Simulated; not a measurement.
System: ZnSn₁₂Cl₂ (slab).

Input

```
crystal:
  lattice:
    - [6.836300296, 0.0, 0.0]
    - [0.630772772, 6.8071379777, 0.0]
    - [0.0, 0.0, 26.7455862628]
  atoms:
    - { symbol: Sn, position: [0.25, 0.75, 0.2991147743] }
    - { symbol: Sn, position: [0.25, 0.25, 0.2991147743] }
    - { symbol: Sn, position: [0.75, 0.75, 0.2991147743] }
    - { symbol: Sn, position: [0.75, 0.25, 0.2991147743] }
    - { symbol: Sn, position: [0.4989129507, 0.4989129507, 0.3768607285] }
    - { symbol: Sn, position: [0.4982737474, -0.0004529724, 0.3800747723] }
    - { symbol: Sn, position: [-0.0004529724, 0.4982737474, 0.3800747723] }
    - { symbol: Sn, position: [-0.0015372768, -0.0015372768, 0.3920522157] }
    - { symbol: Sn, position: [0.7230663117, 0.2731089134, 0.4643589057] }
    - { symbol: Sn, position: [0.7336817091, 0.7336817091, 0.4635089236] }
    - { symbol: Sn, position: [0.2617626283, 0.2617626283, 0.4641846003] }
    - { symbol: Sn, position: [0.2731089134, 0.7230663117, 0.4643589057] }
    - { symbol: Zn, position: [0.9520460777, 0.9520460777, 0.6538864749] }
    - { symbol: Cl, position: [0.9201669975, 0.9201669975, 0.7304817339] }
    - { symbol: Cl, position: [0.9833292397, 0.9833292397, 0.5769724935] }
basis:
  ecutwfc: 420
kpoints:
  mp_grid: { grid: [3, 3, 1] }
hamiltonian:
  xc: pbe
  dispersion: d3bj
scf:
  occupations: { method: gaussian, width: 0.1 }
output:
  forces: true
  eigenvalues: true
  write_density: true
  volumetric_format: npy
efield:
  axis: 3
  dipole_correction: true
  ramp_width: 0.04
```

Run with:

```sh
dft run input.yaml --threads 4 --pin off --max-ram 10240MiB --backend cpu --events-out ev --progress --plain --runs-dir out
```

Method: DFT PBE+D3(BJ), scalar-relativistic, plane waves, PAW.

### What will maps of the valence pseudo-density show?

Zn–Cl (2.07 Å): the density is about 0.8 e/Å³ at the midpoint.
Sn–Sn (3.26 Å): ρ is about 0.17 e/Å³ halfway.

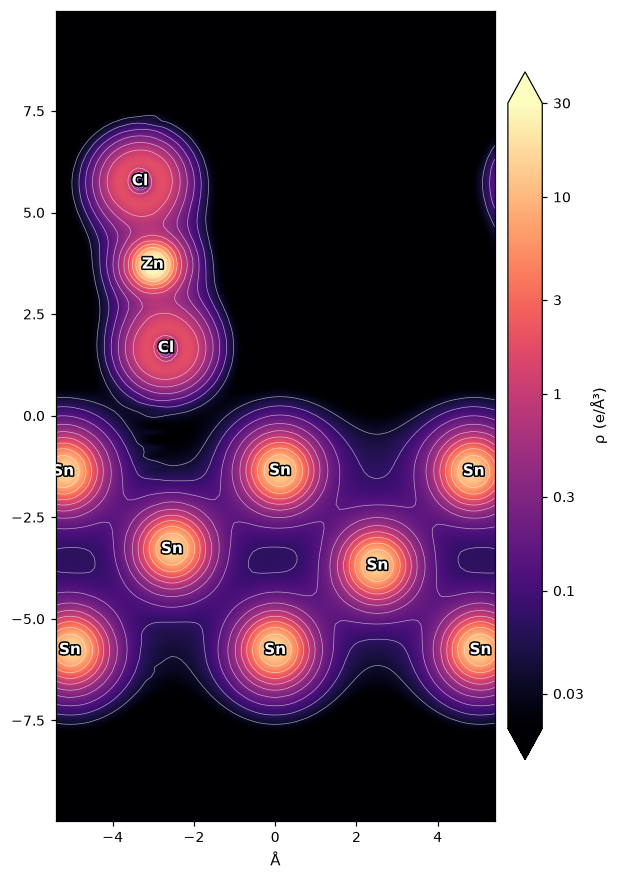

Computed valence pseudo-density on the (11̄0) plane of the calculation cell, a cut from vacuum to vacuum. 

In a PAW calculation such maps are meaningful between the atoms, not at the nuclei.

The PBE+D3(BJ) single point behind this (15 atoms in its input) needed 21 s on 4 threads of Arm Neoverse V1, with a peak memory of 2.7 GiB. The host was shared, so the time is rough. The program was a development build.
